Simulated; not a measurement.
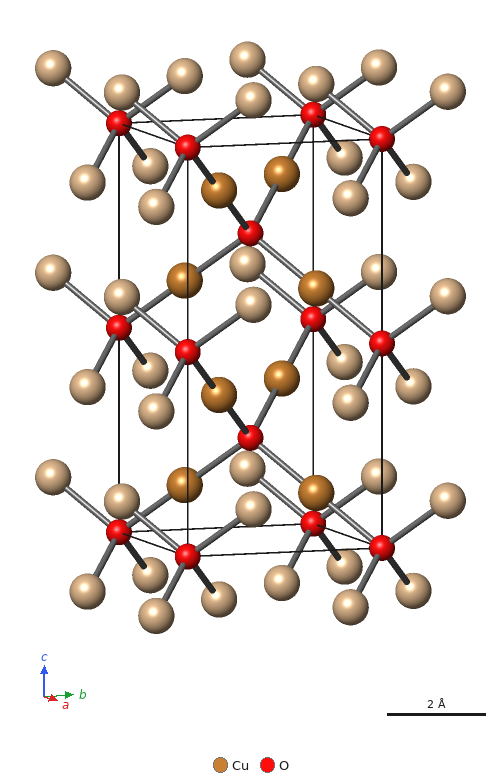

**Figure 1.** The input geometry (ball-and-stick view of the cell of the calculation, seen slightly off an axis; neighbours outside the cell are drawn fainter). An atom can appear more than once, as a periodic image. Near neighbours in the periodic cell (some may lie outside the picture): Cu has 2 O at 1.83 Å; O has 4 Cu at 1.83 Å.

## Single-point calculation of Cu2O

The run: single-point calculation of Cu2O (12 atoms in the cell). Method and program: DFT PBEsol, scalar-relativistic, plane waves, PAW, no spin polarisation.

The structure derives from an entry of the Crystallography Open Database. It belongs to a series of runs on one base structure; here: the relaxed cell repeated 2 times.

**What the program printed**
```
Engine: dft, x86_64-unknown-linux-gnu
Pseudopotentials: kind: paw
Pseudopotential: Cu, paw, valence charge 19, recommended cutoff 420 eV (normal), Cu.paw
Pseudopotential: O, paw, valence charge 6, recommended cutoff 420 eV (normal), O.paw
Functional definition: PBEsol
  exchange = pbesol_x
  correlation = pbesol_c
Crystal: 12 atoms, lattice volume = 150.554 Å³
Basis set: ecut = 420 eV, 2881 PW (Γ), exchange–correlation on 60×60×120 points (8 copies of the dense FFT grid, shifted against one another)
Bands: 106, of which v1, the nominal top of the filled ones, is band 88 counted from 1 (87 counted from 0)
Symmetry: 32 space group operations
Space group: Pn-3m (ITA 224), of the structure as read, at distance tolerance 5.3e-5 Å
k-points: 30 of 144
Non-local potential: Cu, projectors of the file, l = 0: 3, l = 1: 2, l = 2: 3, l = 3: 1
Non-local potential: O, projectors of the file, l = 0: 2, l = 1: 2, l = 2: 1
PAW form: soft (Blöchl's): semilocal exchange-correlation on the pseudo side does not see the compensation charge
PAW frozen core: Cu, regenerated for the run's functional, and the local potential with it (the file was generated under x = pbe(κ = 0.804, μ = 0.2195149727645171), c = pbe(β = 0.06672455060314922))
PAW frozen core: O, regenerated for the run's functional, and the local potential with it (the file was generated under x = pbe(κ = 0.804, μ = 0.2195149727645171), c = pbe(β = 0.06672455060314922))
PAW one-centre angular grid: Cu, 590 points (default); XC on 64 Gauss nodes
PAW one-centre angular grid: O, 110 points (default); XC on 64 Gauss nodes
Initial density: superposition of atomic densities (neutral atoms: chi_scale 0, normalization atom), corrected by the library's trained network
Initial wavefunctions: pseudopotential atomic-orbital guess
Functional: x = pbesol(κ = 0.804, μ = 0.12345679012345678), c = pbesol(β = 0.046)
SCF iter   1: F=—  HF=-54947.986690 eV  |F-HF|=—  |Δ(HF+E_count)|=         —  Δρ=2.01e-2  dr2=3.99e-1  ethr=1.77e-3  ⟨swp⟩=5.9  Hψ=11620  notcnv=0  defer=27
preconditioner: auto → Resta (q_TF=auto, 2.800 Å⁻¹)  ε∞=11.1  [insulator: Δε(μ)=0.555 eV  Ē_g=10.054 eV  σ=0.050 eV  W_gap=1.00  n_scr=54 (ndim 8)  ℏωp=32.0 eV  f_vac=0.018  D(μ)=0.00/eV (n_scr^D=0)  ε∞_Penn≈11.1]
SCF iter   2: F=—  HF=-54947.920354 eV  |F-HF|=—  |Δ(HF+E_count)|=   6.63e-2  Δρ=9.75e-3  dr2=7.40e-2  ethr=2.27e-4  ⟨swp⟩=2.4  Hψ=5566  notcnv=0  defer=337
SCF iter   3: F=—  HF=-54947.892681 eV  |F-HF|=—  |Δ(HF+E_count)|=   2.77e-2  Δρ=4.10e-3  dr2=1.70e-2  ethr=4.21e-5  ⟨swp⟩=2.0  Hψ=5274  notcnv=0  defer=337
SCF iter   4: F=—  HF=-54947.889939 eV  |F-HF|=—  |Δ(HF+E_count)|=   2.74e-3  Δρ=1.44e-3  dr2=2.69e-3  ethr=9.66e-6  ⟨swp⟩=2.1  Hψ=3362  notcnv=0  defer=337
SCF iter   5: F=—  HF=-54947.889529 eV  |F-HF|=—  |Δ(HF+E_count)|=   4.10e-4  Δρ=4.09e-4  dr2=1.45e-4  ethr=1.53e-6  ⟨swp⟩=2.0  Hψ=4018  notcnv=0  defer=337
SCF iter   6: F=—  HF=-54947.889584 eV  |F-HF|=—  |Δ(HF+E_count)|=   5.51e-5  Δρ=1.02e-4  dr2=1.43e-5  ethr=8.24e-8  ⟨swp⟩=2.0  Hψ=4403  notcnv=0  defer=337
SCF iter   7: F=—  HF=-54947.889382 eV  |F-HF|=—  |Δ(HF+E_count)|=   2.02e-4  Δρ=4.55e-5  dr2=2.46e-6  ethr=8.14e-9  ⟨swp⟩=1.9  Hψ=3534  notcnv=0  defer=337
SCF iter   8: F=-54947.889382 eV  HF=-54947.889382 eV  |F-HF|=1.74e-8  |Δ(HF+E_count)|=   1.04e-7  Δρ=6.38e-6  dr2=5.30e-8  ethr=5.68e-11  ⟨swp⟩=10.4  Hψ=22099  notcnv=0
SCF 1 converged in 8 iterations: F = -54947.889382 eV  dr2 = 5.30e-8
  greatest PAW one-centre occupation: 1.000 electrons in one spin orbital (limit 2), on the Cu atom at site 1 (counted from 0), in its partial waves of l = 0
SCF converged after 8 iterations
Free energy (F): -54947.889382 eV
Harris-Foulkes:  -54947.889382 eV  (|F-HF|=1.74e-8)
Internal energy: -54947.889382 eV  (E = F + TS)
E sigma→0 (E₀):  -54947.889382 eV
Fermi energy:    11.581415 eV
--- Per-component energies (eV) ---
  E_band       = -3615.215405
  E_kinetic    = 3090.132952
  E_local      = -39093.183110  (includes V_loc(G=0)·N_el)
  E_nonlocal   = 3366.021127
  E_hartree    = 17041.382320
  E_xc         = -989.504885
  E_vxc        = -1278.556703  (∫ρ·V_xc dr)
  E_paw        = -13645.570920  (= ΣΔE_a)
  E_vpaw       = -3782.452858  (= ΣTr[D̂ρ^β])
  E_aug_tail   = 0.011415  (compensation charges beyond the density's cutoff)
  E_ewald      = -24718.969051
  E_core_change = 1.790769  (= ΣΔE_core)
  E_smearing   = -0.000000  (= −TS)
  E_closure    = -0.000000  (closes the sum)
  Σ components = -54947.889382   (vs F -54947.889382, Δ=0.00e0)
--- Forces (eV/Å), atoms counted from 1 ---
  atom   1  Cu     0.00000000    -0.00000000     0.00000000
  atom   2  Cu     0.00000000     0.00000000    -0.00000000
  atom   3  Cu     0.00000000     0.00000000     0.00000000
  atom   4  Cu     0.00000000     0.00000000     0.00000000
  atom   5  Cu     0.00000000    -0.00000000    -0.00000000
  atom   6  Cu     0.00000000    -0.00000000     0.00000000
  atom   7  Cu     0.00000000     0.00000000     0.00000000
  atom   8  Cu     0.00000000     0.00000000     0.00000000
  atom   9  O     -0.00000000     0.00000000     0.00000000
  atom  10  O     -0.00000000     0.00000000    -0.00000000
  atom  11  O      0.00000000     0.00000000     0.00000000
  atom  12  O      0.00000000     0.00000000     0.00000000
  max |Σ_I F_I| component: 3.47e-18 eV/Å
--- Stress (GPa, compression-positive) ---
        0.015949       0.000000       0.000000
        0.000000       0.015949       0.000000
        0.000000       0.000000       0.016703
  P = ⅓ Tr σ = 0.0162 GPa (0.162 kbar)
--- Band table (eV; the first three rows and the last of 30) ---
  k-point 0: bands = ["-100.5452", "-100.5443", "-100.5443", "-100.5435", "-100.5435", "-100.5434", "-100.5434", "-100.5434", "-58.2689", "-58.2606", "-58.2606", "-58.2523", "-58.2523", "-58.2523", "-58.2523", "-58.2523", "-58.0125", "-58.0125", "-58.0081", "-58.0081", "-58.0062", "-58.0062", "-58.0037", "-58.0037", "-58.0037", "-58.0028", "-58.0028", "-58.0008", "-58.0008", "-57.9999", "-57.9998", "-57.9998", "-9.0699", "-8.6555", "-8.6555", "-8.2449", "3.7179", "3.7179", "3.7179", "4.3606", "4.3606", "4.4269", "4.4269", "5.1059", "5.1059", "6.1879", "6.2709", "6.2710", "6.2710", "7.6906", "7.6906", "8.1327", "8.1327", "8.2560", "8.2560", "8.2560", "8.6081", "8.6081", "8.8268", "8.8268", "9.0341", "9.0341", "9.1743", "9.1743", "9.1756", "9.1756", "9.2056", "9.2056", "9.3185", "9.3185", "9.3185", "9.3618", "9.3618", "9.4726", "9.4726", "9.4726", "9.5605", "9.5605", "9.6864", "9.6864", "9.6864", "10.0575", "10.0575", "10.8785", "10.8785", "11.2986", "11.2987", "11.2987", "11.8593", "12.3511", "12.3513", "13.5843", "13.5843", "15.4469", "15.4469", "18.7876", "18.7876", "18.9170", "18.9170", "19.3247", "19.3247", "19.3247", "20.6083", "20.6084", "20.6084", "20.6193"]
  k-point 1: bands = ["-100.5452", "-100.5447", "-100.5440", "-100.5435", "-100.5435", "-100.5435", "-100.5435", "-100.5435", "-58.2683", "-58.2638", "-58.2575", "-58.2530", "-58.2523", "-58.2523", "-58.2523", "-58.2523", "-58.0121", "-58.0121", "-58.0098", "-58.0087", "-58.0064", "-58.0040", "-58.0038", "-58.0036", "-58.0036", "-58.0030", "-58.0030", "-58.0006", "-58.0006", "-58.0004", "-58.0000", "-58.0000", "-9.0384", "-8.8140", "-8.4976", "-8.2758", "3.7595", "3.7786", "3.7786", "4.1080", "4.1983", "4.1983", "4.8378", "5.3261", "5.3261", "5.8037", "6.1055", "6.1055", "6.5633", "7.2582", "8.0684", "8.1612", "8.2354", "8.2578", "8.3826", "8.3826", "8.3960", "8.6596", "8.8807", "8.8843", "8.8843", "8.9982", "9.1501", "9.1973", "9.2173", "9.2732", "9.2732", "9.2829", "9.3012", "9.3445", "9.3475", "9.3475", "9.4244", "9.4246", "9.5001", "9.5001", "9.5722", "9.5722", "9.5854", "9.6701", "9.6701", "9.9195", "9.9195", "10.6453", "10.9767", "10.9767", "11.2577", "11.2577", "11.9966", "12.6193", "12.9631", "13.0546", "14.0106", "14.2775", "16.7853", "18.8612", "18.8612", "18.9755", "19.0907", "19.0907", "19.2436", "19.2436", "19.2839", "19.7445", "20.2272", "20.2272"]
  k-point 2: bands = ["-100.5450", "-100.5450", "-100.5437", "-100.5437", "-100.5435", "-100.5435", "-100.5435", "-100.5435", "-58.2665", "-58.2665", "-58.2548", "-58.2548", "-58.2523", "-58.2523", "-58.2523", "-58.2523", "-58.0112", "-58.0112", "-58.0107", "-58.0107", "-58.0050", "-58.0050", "-58.0033", "-58.0033", "-58.0033", "-58.0033", "-58.0018", "-58.0018", "-58.0003", "-58.0003", "-58.0003", "-58.0003", "-8.9485", "-8.9485", "-8.3644", "-8.3644", "3.8873", "3.8873", "3.9518", "3.9518", "3.9518", "3.9518", "5.3156", "5.3156", "5.7316", "5.7316", "5.7316", "5.7316", "6.8815", "6.8815", "8.2330", "8.2330", "8.2479", "8.2479", "8.4508", "8.4508", "8.6401", "8.6401", "8.6401", "8.6401", "9.1741", "9.1741", "9.1767", "9.1767", "9.1891", "9.1891", "9.2507", "9.2507", "9.3500", "9.3500", "9.3500", "9.3500", "9.4865", "9.4865", "9.5944", "9.5944", "9.5944", "9.5944", "9.6878", "9.6878", "9.6878", "9.6878", "9.8396", "9.8396", "11.1406", "11.1406", "11.1406", "11.1406", "12.3885", "12.3885", "13.3111", "13.3111", "13.8538", "13.8538", "18.2563", "18.2563", "18.7066", "18.7066", "19.0502", "19.0502", "19.0502", "19.0502", "19.5720", "19.5720", "19.5720", "19.5720"]
  k-point 29: bands = ["-100.5441", "-100.5441", "-100.5439", "-100.5439", "-100.5439", "-100.5439", "-100.5439", "-100.5439", "-58.2670", "-58.2670", "-58.2547", "-58.2547", "-58.2522", "-58.2522", "-58.2522", "-58.2522", "-58.0105", "-58.0105", "-58.0105", "-58.0105", "-58.0100", "-58.0100", "-58.0020", "-58.0020", "-58.0013", "-58.0013", "-58.0013", "-58.0013", "-58.0003", "-58.0003", "-58.0001", "-58.0001", "-8.8061", "-8.8061", "-8.4258", "-8.4258", "3.7047", "3.7047", "3.7047", "3.7047", "4.1630", "4.1630", "5.2160", "5.2160", "5.4123", "5.4123", "5.4123", "5.4123", "7.9998", "7.9998", "7.9998", "7.9998", "7.9998", "7.9998", "8.7131", "8.7131", "8.7644", "8.7644", "8.9070", "8.9070", "8.9070", "8.9070", "8.9979", "8.9979", "9.1639", "9.1639", "9.1639", "9.1639", "9.2582", "9.2582", "9.3782", "9.3782", "9.4953", "9.4953", "9.5313", "9.5313", "9.6011", "9.6011", "9.6011", "9.6011", "10.3023", "10.3023", "10.3023", "10.3023", "10.3989", "10.3989", "10.6774", "10.6774", "12.9820", "12.9820", "14.5350", "14.5350", "14.5350", "14.5350", "14.7820", "14.7820", "16.5412", "16.5412", "16.5412", "16.5412", "20.0273", "20.0273", "20.5525", "20.5525", "22.9784", "22.9784"]
```

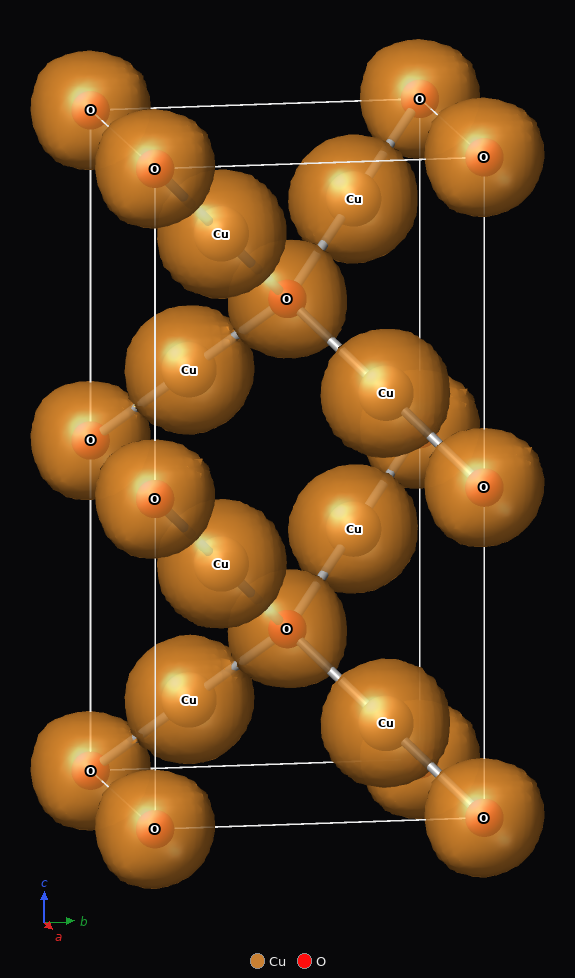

**Figure 2.** Isosurface of the valence pseudo-density at 1 e/Å³ (orange), seen slightly off an axis. Sticks mark near contacts. The outline is the calculation cell. At this value the density breaks into separate islands; it holds about 85 % of the electrons treated as valence (semicore included). It is pinched off along the Cu–O (1.83 Å) contacts. On the grid the lowest density along these lines, outside the cores, is 0.87 e/Å³ (Cu–O, 1.83 Å). The plotted fields are those of the smooth pseudo-waves, so they aren't physical inside the PAW spheres.

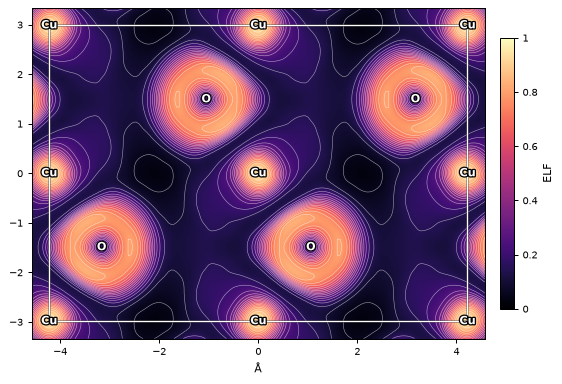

**Figure 3.** ELF on the (11̄0) plane of the calculation cell. Cu–O (1.83 Å): the ELF is about 0.25 at the midpoint. The strong features right at Cu lie inside the PAW spheres (semicore, d or f shells) and say nothing about bonding.

The run was set up as follows.

**Input file**
```yaml
crystal:
  lattice:
    - [4.2223527908, 0.0, 0.0]
    - [0.0, 4.2223527908, 0.0]
    - [0.0, 0.0, 8.4447055817]
  atoms:
    - { symbol: Cu, position: [0.25, 0.25, 0.125] }
    - { symbol: Cu, position: [0.25, 0.25, 0.625] }
    - { symbol: Cu, position: [0.25, 0.75, 0.375] }
    - { symbol: Cu, position: [0.25, 0.75, 0.875] }
    - { symbol: Cu, position: [0.75, 0.75, 0.125] }
    - { symbol: Cu, position: [0.75, 0.75, 0.625] }
    - { symbol: Cu, position: [0.75, 0.25, 0.375] }
    - { symbol: Cu, position: [0.75, 0.25, 0.875] }
    - { symbol: O, position: [0.0, 0.0, 0.0] }
    - { symbol: O, position: [0.0, 0.0, 0.5] }
    - { symbol: O, position: [0.5, 0.5, 0.25] }
    - { symbol: O, position: [0.5, 0.5, 0.75] }
basis:
  ecutwfc: 420
kpoints:
  mp_grid: { grid: [6, 6, 4] }
hamiltonian:
  xc: pbesol
scf:
  occupations: { method: gaussian, width: 0.05 }
output:
  forces: true
  stress: true
  eigenvalues: true
  write_density: true
  write_potential: true
  elf: true
  volumetric_format: npy
```

Launched with:
```bash
dft run input.yaml --threads 2 --pin off --max-ram 5120MiB --backend cpu --events-out ev --progress --plain --runs-dir out
```

**Key numbers**

```csv
quantity,value
outcome,converged
space group (tolerance 0.01 Å),Pn-3m (224)
electrons treated,176
free energy,−54947.8894 eV
Fermi energy,11.581 eV
gap on the k-point mesh,0.56 eV
pressure,0.02 GPa
largest force (length of the vector),under 0.001 eV/Å
hardware,"2 threads of Intel Xeon (Sapphire Rapids), 32 GiB of memory available, shared host"
wall time,11 s (CPU time 23 s)
peak memory,0.73 GiB
```
